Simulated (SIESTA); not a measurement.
## A series of single points on Ru

System: Ru (2 atoms in the cell).
Method: Kohn-Sham DFT of a periodic cell, PBE, PseudoDojo 0.4 standard, converted to PSML, no spin polarisation (SIESTA 5.4.2).

The 7 runs differ only in the geometry, by an even scaling of the cell at fixed fractional positions. The structure derives from an entry of the Crystallography Open Database.

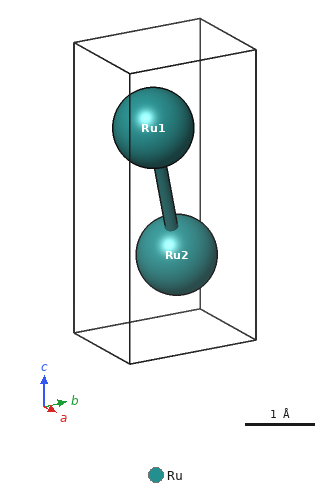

Figure 1. The structure of run 4 (ball-and-stick view of the cell of the calculation, seen slightly off an axis; atoms are numbered from 1 in the order of the input).

### The input of run 4
```
SystemName                      Ruthenium
SystemLabel                     Ru
NumberOfSpecies                 1
NumberOfAtoms                   2
%block ChemicalSpeciesLabel
  1  44 Ru
%endblock ChemicalSpeciesLabel
%include structure.fdf

%block kgrid.MonkhorstPack
   11   0   0  0.0
    0  11   0  0.0
    0   0   6  0.0
%endblock kgrid.MonkhorstPack
XC.Functional                   GGA
XC.Authors                      PBE
PAO.BasisSize                   DZP
PAO.EnergyShift                 0.003 Ry
Mesh.Cutoff                     800 Ry
OccupationFunction              FD
ElectronicTemperature           0.05 eV
MaxSCFIterations                120
SCF.MustConverge                false
SCF.Mixer.Method                Pulay
SCF.Mixer.Weight                0.25
SCF.Mixer.History               8
SCF.DM.Tolerance                5.0e-05
SCF.H.Tolerance                 1.0e-03 eV
WriteForces                     true
Charge.Mulliken                 end
%block PAO.Basis
  Ru 5
  n=4 0 2
    2.997 0.000
  n=5 0 2
    8.634 0.000
  n=4 1 2
    3.435 0.000
  n=5 1 1
    8.634
  n=4 2 2
    5.937 0.000
%endblock PAO.Basis
```

### File structure.fdf of run 4
```
LatticeConstant                 1.0 Ang
%block LatticeVectors
     2.7058000000     0.0000000000     0.0000000000
    -1.3529000000     2.3432915376     0.0000000000
     0.0000000000     0.0000000000     4.2819000000
%endblock LatticeVectors
AtomicCoordinatesFormat         Fractional
%block AtomicCoordinatesAndAtomicSpecies
     0.6666666667     0.3333333333     0.7500000000  1  Ru
     0.3333333333     0.6666666667     0.2500000000  1  Ru
%endblock AtomicCoordinatesAndAtomicSpecies
```

Command:
```bash
siesta Ru.fdf > Ru.out 2>&1
```

Lattice vectors (Å) and fractional positions of run 4:
```
   2.705800    0.000000    0.000000
  -1.352900    2.343292    0.000000
   0.000000    0.000000    4.281900
Ru  0.666667  0.333333  0.750000
Ru  0.333333  0.666667  0.250000
```

Run 3 differs from it as follows:
```diff
-     2.7058000000     0.0000000000     0.0000000000
-    -1.3529000000     2.3432915376     0.0000000000
-     0.0000000000     0.0000000000     4.2819000000
+     2.6876397213     0.0000000000     0.0000000000
+    -1.3438198606     2.3275642749     0.0000000000
+     0.0000000000     0.0000000000     4.2531615502
```

### Results, with one run withheld

| run | volume per atom (Å³) | free energy per atom, from the lowest run given (meV) | pressure (GPa) |
| --- | --- | --- | --- |
| 1 | 12.760 | 108.81 | 32.93 |
| 2 | 13.032 | 61.11 | 23.72 |
| 3 | 13.303 | ? | ? |
| 4 | 13.575 | 7.91 | 8.17 |
| 5 | 13.846 | 0.00 | 1.49 |
| 6 | 14.118 | 2.44 | −4.12 |
| 7 | 14.389 | 14.04 | −9.38 |

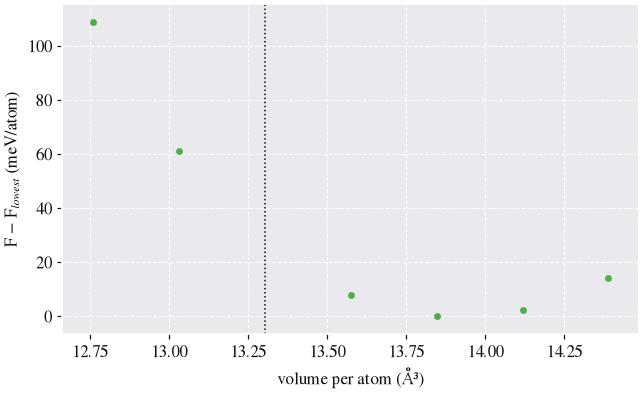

Figure 2. Free energy per atom of the runs given; the dotted line marks run 3.

Fit the runs given and predict run 3.

A cubic polynomial in V^(−2/3) (the Birch–Murnaghan form), fitted to the 6 runs given, misses them by at most 0.16 meV per atom. With x = V^(−2/3) − 0.17552 Å⁻², it reads F = 6.8965 + 5456.5 x + 1.0265e+06 x² + 2.1118e+06 x³ (meV per atom). At run 3 it gives 28.00 meV per atom, and the run itself gives 27.84. The slope of the fit gives a pressure −dF/dV of 15.48 GPa there, and the run prints 15.53 GPa. The fit has its minimum at 13.917 Å³ per atom, where V d²F/dV² gives 309 GPa. Cell shape and fractional positions are held, so this is the stiffness under even scaling; the relaxed bulk modulus wasn't computed.

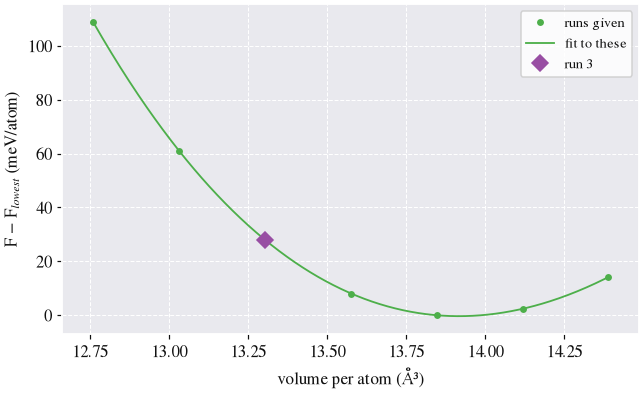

Figure 3. The fit and the withheld run.

### Some lines of the output (run 3)
```
[...]
outcell: Cell volume (Ang**3)        :     26.6063
stepf: Fermi-Dirac step function
siesta: Etot    =     -5498.090501
siesta: FreeEng =     -5498.105562
        iscf     Eharris(eV)        E_KS(eV)     FreeEng(eV)     dDmax    Ef(eV) dHmax(eV)
siesta: E_KS(eV) =            -5500.2858
siesta: E_KS - E_eggbox =     -5500.2858
siesta: Etot    =     -5500.285768
siesta: FreeEng =     -5500.301664
siesta:         Fermi =      -5.128535
siesta: Cell volume =         26.606308 Ang**3
    Orbital volume contribution        =           2.859107 eV
```

Notes: Points of doubt noted for this run: mulliken charges of long orbitals. With a small basis of atomic orbitals these values can differ much from converged plane-wave results.

Timing: 7 timed runs behind this (PBE single point; inputs of 2 atoms) took 56 to 71 s of wall time each (median 61 s), on one thread of Arm Neoverse V2. The hosts were shared with other jobs.
